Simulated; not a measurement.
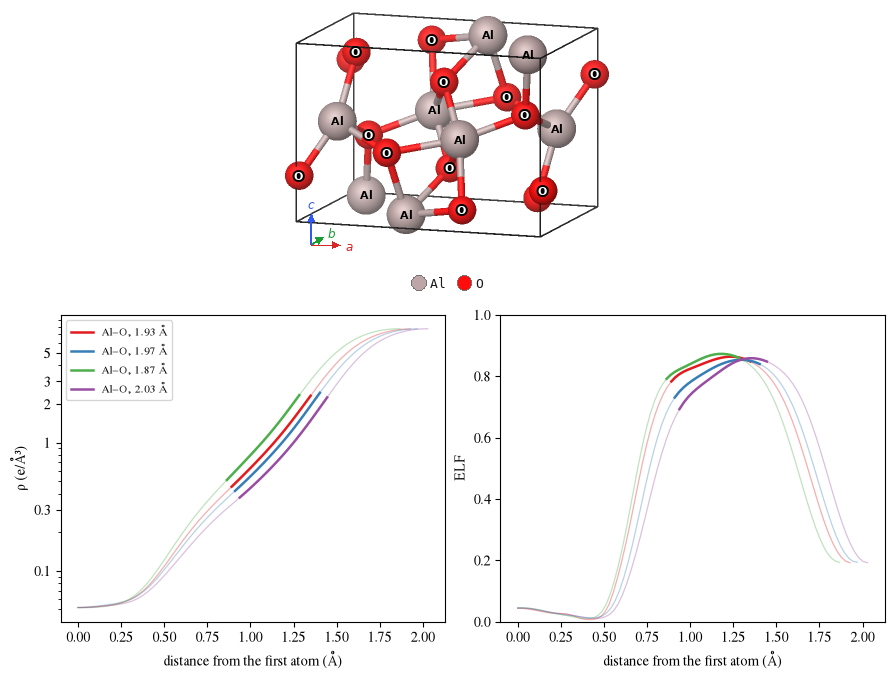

Al2O3. Valence charge density (pseudo) and ELF along straight lines between neighbouring atoms. Thin, pale parts lie inside the atomic spheres. The structure is drawn too.

Space group Pbcn; a cell that goes back to a database of computed crystals (as listed there, or changed since), not necessarily the ambient phase.

Method: DFT PBE, scalar-relativistic, plane waves, PAW.

In a PAW calculation such maps are meaningful between the atoms, not at the nuclei.

```
Al O
1.0
     7.09129    0.00000    0.00000
     0.00000    4.84757    0.00000
     0.00000    0.00000    4.98739
Al O
8 12
Direct
  0.39045 0.25215 0.03055
  0.60955 0.25215 0.46945
  0.10955 0.24785 0.53055
  0.89045 0.24785 0.96945
  0.60955 0.74785 0.96945
  0.39045 0.74785 0.53055
  0.89045 0.75215 0.46945
  0.10955 0.75215 0.03055
  0.65400 0.10697 0.10198
  0.34600 0.10697 0.39802
  0.84600 0.39303 0.60198
  0.15400 0.39303 0.89802
  0.34600 0.89303 0.89802
  0.65400 0.89303 0.60198
  0.15400 0.60697 0.39802
  0.84600 0.60697 0.10198
  0.00000 0.04945 0.25000
  0.50000 0.45055 0.75000
  0.00000 0.95055 0.75000
  0.50000 0.54945 0.25000
```

### Compare the contacts.

Al–O (1.93 Å): ρ is about 0.56 e/Å³ halfway; the ELF peaks at about 0.85 in the valence shell of O, 0.7 Å from its nucleus, and is about 0.80 at the midpoint.
Al–O (1.97 Å): the density is about 0.52 e/Å³ at the midpoint; the ELF peaks at about 0.85 in the valence shell of O, 0.7 Å from its nucleus, and is about 0.75 at the midpoint.
Al–O (1.87 Å): ρ at the midpoint is about 0.64 e/Å³; the ELF peaks at about 0.85 in the valence shell of O, 0.7 Å from its nucleus, and is about 0.80 at the midpoint.
Al–O (2.03 Å): the density is about 0.46 e/Å³ at the midpoint; the ELF peaks at about 0.85 in the valence shell of O, 0.7 Å from its nucleus, and is about 0.75 at the midpoint.

Timing: a run of the PBE cell relaxation behind this (20 atoms in its input) took 19 s on 8 threads of Arm Neoverse V2. Command: `dft run input.yaml --threads 8 --pin off --max-ram 22528MiB --backend cpu --events-out ev --progress --plain --runs-dir out`. The host was shared, and the program was a development build.
